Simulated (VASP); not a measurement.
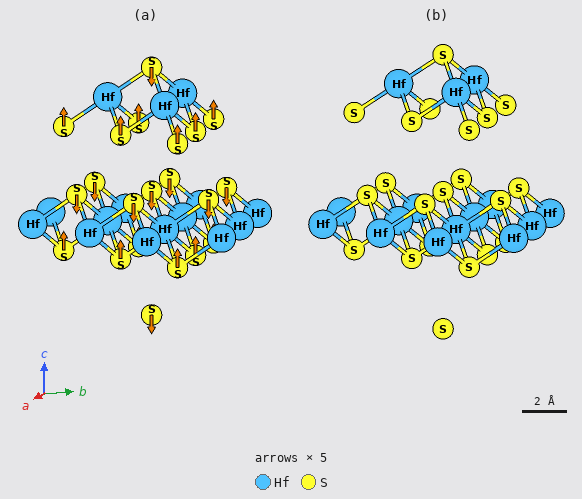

The structure of crystalline HfS$_{2}$ (set up in P-3m1) before (left) and after (right) a relaxation, at one scale. The orange arrows give the displacements (the part carried along by the change of the cell is left out), 5 times their true length.

The picture is a ball-and-stick view of the atoms within 5.8 Å of the atom that moves most (axes of the cell of the calculation), seen slightly off an axis.

The run lets cell and atoms move.

The calculation used VASP 6.6.1, Kohn-Sham DFT of a periodic cell, HSE06, VASP PAW PBE potentials, recommended.

Input file:
```
SYSTEM = HfS2
PREC     = Accurate       ! precision mode
ENCUT    = 520            ! plane-wave cutoff, eV
EDIFF    = 1E-6           ! SCF threshold, eV
ISMEAR   = 0              ! smearing method
SIGMA    = 0.03           ! smearing width, eV
LREAL    = .FALSE.        ! projectors in reciprocal space
LASPH    = .TRUE.         ! aspherical terms in the spheres
NELM     = 80             ! most SCF steps
ALGO     = Normal         ! electronic algorithm
ISIF     = 3              ! what is computed and relaxed
LWAVE    = .FALSE.        ! write WAVECAR
LCHARG   = .FALSE.        ! write CHGCAR
GGA      = PE             ! functional
LHFCALC  = .TRUE.         ! exact exchange
HFSCREEN = 0.2            ! screening, 1/A
PRECFOCK = Fast         
IBRION   = 2              ! ionic algorithm
NSW      = 25             ! ionic steps
EDIFFG   = -0.01          ! ionic threshold
KPAR     = 4            
ISTART   = 1
```

Run as
```bash
cat potpaw_PBE.64/Hf_pv/POTCAR potpaw_PBE.64/S/POTCAR > POTCAR
cp INCAR.step1 INCAR
mpirun -np 4 vasp_std > vasp.out
cp INCAR.step2 INCAR
mpirun -np 4 vasp_std > vasp.out
```

Question: Summarise the run.

Answer: The relaxation stopped without meeting its thresholds, so the last structure isn't shown to be converged. The largest moves relative to the cell, 0.18 Å, are those of S atoms. Hf stays in place. The drawn cell changes as follows: a = b 3.597 → 3.634 Å (+1.0 %), c 5.770 → 6.386 Å (+10.7 %); the volume changes by +13.0 %. The space group stays P-3m1 (No. 164). Over 24 geometry steps the energy falls by 19.7 meV per atom. Largest force component: 0.29 eV/Å at the start, 0.0009 eV/Å at the end. The pressure goes from 1.17 to 0.03 GPa. The volume changes by over a tenth within one run on a fixed set of plane waves, so the end point should be relaxed again from the new cell.

Limits of the set-up: without a dispersion correction the spacing of layers or molecules that only dispersion holds together is unreliable.

The HSE06 cell relaxation behind this (3 atoms in its input) lasted 63 min of wall time on 4 MPI ranks of Intel Xeon Platinum 8488C (Sapphire Rapids). The host was shared with other jobs, which can slow a run.
